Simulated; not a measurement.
# SrGeO3 (Pm-3m): convergence test of the k-point mesh

How fine a k-point mesh does SrGeO3 (Pm-3m) need? The task is a convergence test of the k-point mesh, for SrGeO3 (Pm-3m).

Program: an electronic-structure code, driven from Python. Level of theory: DFT PBE, plane waves, PAW. These are calculated values, not measurements.

**1. The structure**

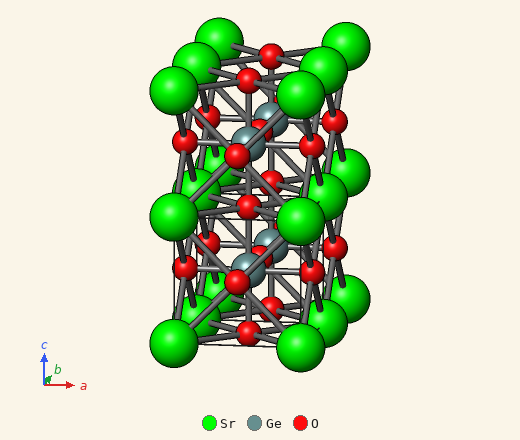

The starting structure, viewed slightly off an axis; strontium green, germanium teal, oxygen red. 1×2×2 cells are drawn. Atoms on cell faces are repeated.

No structure file is read: the coordinates are typed or built in the script.

**2. The script**

kconv.py

```python
'''Convergence of SrGeO3 with the k-point mesh.'''

import warnings

import dft
from ase import Atoms
import pandas as pd


def main() -> None:
    warnings.simplefilter('ignore', dft.DeckWarning)

    atoms = Atoms(
        ['Sr', 'Ge', 'O', 'O', 'O'],
        scaled_positions=[
            (0.0, 0.0, 0.0),
            (0.5, 0.5, 0.5),
            (0.0, 0.5, 0.5),
            (0.5, 0.0, 0.5),
            (0.5, 0.5, 0.0),
        ],
        cell=[
            (3.7978, 0.0, 0.0),
            (0.0, 3.7978, 0.0),
            (0.0, 0.0, 3.7978),
        ],
        pbc=True,
    )
    cell = dft.Crystal.from_ase(atoms)

    job = cell.calculation()
    job = job.functional('PBE')
    job = job.pseudopotentials('paw')
    job = job.basis(550)
    job = job.occupations('Fixed')
    job = job.forces()
    job = job.stress()

    rows = []
    for value in [1.0, 0.6, 0.4, 0.3]:
        summary = job.kpoints(spacing=value).run(threads=1).report
        rows.append((value, summary['free_energy_ev'] / len(summary['lattice']['sites']), summary['n_iterations'], sum(summary['stress_gpa'][i][i] for i in range(3)) / 3, max(abs(f) for row in summary['forces_ev_ang'] for f in row), summary['n_kpoints']))

    table = pd.DataFrame(rows, columns=['spacing (1/A)', 'F/atom (eV)', 'iterations', 'P (GPa)', 'max force (eV/A)', 'k-points'])
    print(table.round(5).to_string(index=False))

    # the last row is the reference
    for row in rows[:-1]:
        shift = 1000 * (row[1] - rows[-1][1])
        print(f'{row[0]}: {shift:+.2f} meV/atom' + ('  (within 5 meV)' if abs(shift) < 5 else ''))


if __name__ == '__main__':
    main()
```

**3. Running it**

Launch:

```sh
$ python kconv.py
```

What it wrote:

```text
 spacing (1/A)  F/atom (eV)  iterations  P (GPa)  max force (eV/A)  k-points
           1.0  -1908.92515           6  7.31868               0.0         4
           0.6  -1908.96689           7  7.40150               0.0         4
           0.4  -1908.97193           7  7.70551               0.0        10
           0.3  -1908.97211           7  7.73512               0.0        20
1.0: +46.95 meV/atom
0.6: +5.21 meV/atom
0.4: +0.17 meV/atom  (within 5 meV)
```

Wall time 5.1 s (1 thread, shared host).

Lines on the test bed's own set-up are left out of the output.

**4. Run by run**

One row for each of the 4 runs:

```
run  k spacing  energy from run 4 (meV/atom)  pressure (GPa)  gap on the mesh (eV)  SCF cycles  CPU time (s)
  1          1                         46.95            7.32                  0.27           6          0.67
  2        0.6                          5.21            7.40                  0.70           7          0.57
  3        0.4                          0.17            7.71                  0.49           7           1.1
  4        0.3                          0.00            7.74                  0.35           7           1.9
```

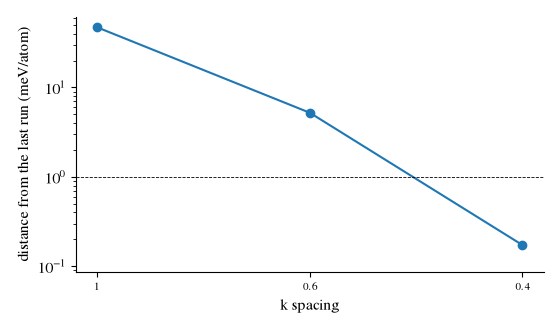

How far each run lies from the last one; the dashed line marks 1 meV/atom.

**5. Summary of results**

```
                              quantity           value
                         runs compared               4
       last run but one, from the last  +0.17 meV/atom
within 5 meV/atom of the last run from             0.4
```

**Reading.** From a spacing of 0.4 (5×5×5) on it stays within 5 meV an atom of the value at a spacing of 0.3 (6×6×6); the first row (a spacing of 1.0 (2×2×2)) is off by 47.0 meV and the last but one by 0.17 meV. The pressure moves from 7.32 to 7.74 GPa. Caveats:
- Forces vanish by symmetry here and test nothing.
- Pressure is positive in compression.
- At these settings the cell as given stands under about 8 GPa, so it isn't at this functional's equilibrium volume.
- Shifts are counted from the finest mesh, which is itself no proven limit.
